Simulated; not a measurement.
Structure data:

```
Cr Pd O
1.0
     2.94411    0.00000    0.00000
    -1.47206    2.54968    0.00000
     0.00000    0.00000   18.05819
Cr Pd O
3 3 6
Direct
  0.66667 0.33333 0.83333
  0.33333 0.66667 0.16667
  0.00000 0.00000 0.50000
  0.00000 0.00000 0.00000
  0.66667 0.33333 0.33333
  0.33333 0.66667 0.66667
  0.00000 0.00000 0.88867
  0.33333 0.66667 0.77799
  0.66667 0.33333 0.22201
  0.00000 0.00000 0.11133
  0.33333 0.66667 0.55534
  0.66667 0.33333 0.44466
```

Characterise the structure given above.

Answer. The structure is one of CrPdO2. The structure has R-3m (No. 166) symmetry and a rhombohedral (trigonal R) lattice. It belongs to the family called delafossite (3R) type. Atoms per cell: 12 (3 Cr, 3 Pd, 6 O). The polyhedra are CrO6 octahedra; they share edges. Cr is coordinated by six O in a distorted octahedral arrangement at 1.97 Å. Pd is linked to two O in a linear arrangement at 2.01 Å. O sits among three Cr and one Pd in a distorted tetrahedral arrangement (1.97 Å to Cr, 2.01 Å to Pd). Not all metal-metal contacts are counted. The bonds build a three-dimensional framework.

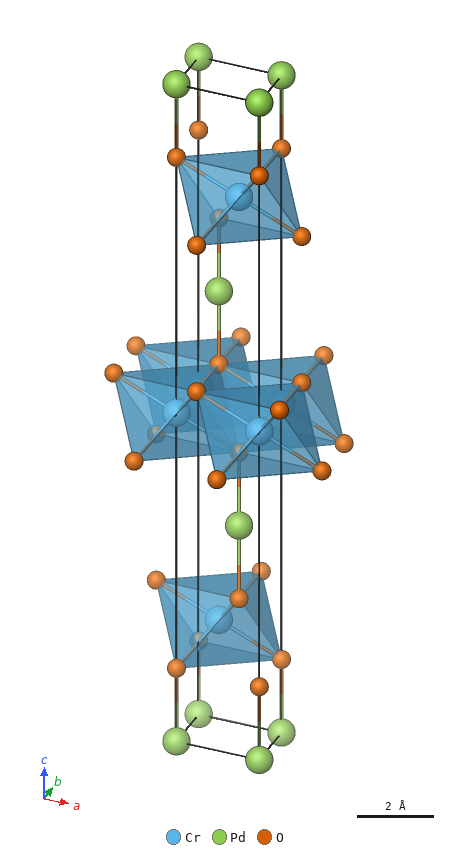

Crystal structure, polyhedral style, seen slightly off an axis. Thin lines show the conventional unit cell, with boundary atoms drawn in all their periodic places. Some neighbours outside the box are added.

It goes back to a structure listed in the Materials Project. Earlier steps of the study, as a rule a relaxation of our own, may have changed the cell and positions, so they can lie some per cent off the listed ones. A calculation with the program used it as input.

At this level of theory the run's own cell isn't at rest (compressed, at 9 GPa), so its distances can differ from those at equilibrium, the more so the softer the solid.

Run time: the run behind this (4 atoms in its input) needed 8.9 min on 2 threads of Arm Neoverse V2, with a peak memory of 4.1 GiB. The command was `dft run input.yaml --threads 2 --pin off --max-ram 6144MiB --backend cpu --events-out ev --progress --plain --runs-dir out`. The host was shared, and the program was a development build.
